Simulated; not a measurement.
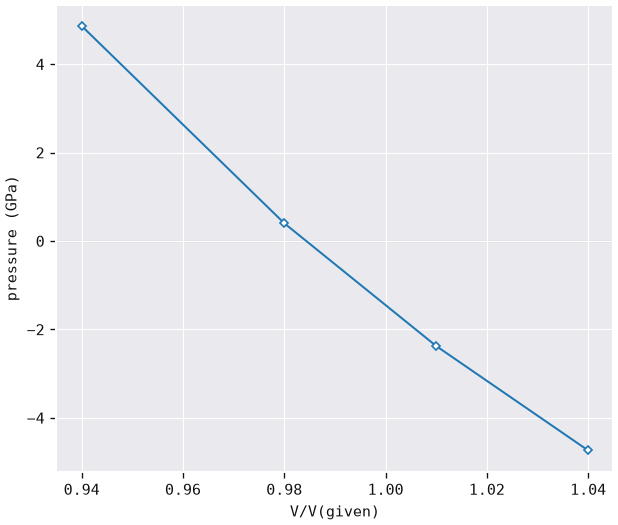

The plot gives the computed pressure against V/V(given).

How it was computed, with an electronic-structure code: periodic Kohn-Sham DFT of a crystal at fixed atoms, scaled to the stated factor times the given cell; pressure positive in compression, energy less spherical unpolarised free atoms. Level: LDA.

Q: For which of these solids was it computed?
A. Ga, Cmcm (No. 63), 18.7 Å³/atom
B. Si, Fd-3m (No. 227), 20.0 Å³/atom
C. BP, F-43m (No. 216), 11.7 Å³/atom

A: B, Si: pressure from −4.737 GPa to 4.864 GPa. The others give: BP, pressure from −10.9 GPa to 5.6 GPa; Ga, pressure from −5.960 GPa to −1.801 GPa.

For Ga, limits of the calculation: no gap: field gradients move with the k mesh; the volumes run don't bracket the minimum of the energy, so any equilibrium value is extrapolated; the atomic fractions, and in a volume scan the shape, are frozen while scaling, which makes layered, chain and framework solids too stiff.

For Si, limits of the calculation: PAW files made with PBE; small gap, it may come from the mesh.

Timing: 13 timed runs behind this (inputs of 2 atoms) took 1.3 to 38 s of wall time each (median 5.3 s), on one thread of Arm Neoverse V1 or Arm Neoverse V2. The hosts were shared, so the times are rough. The program was a development build.
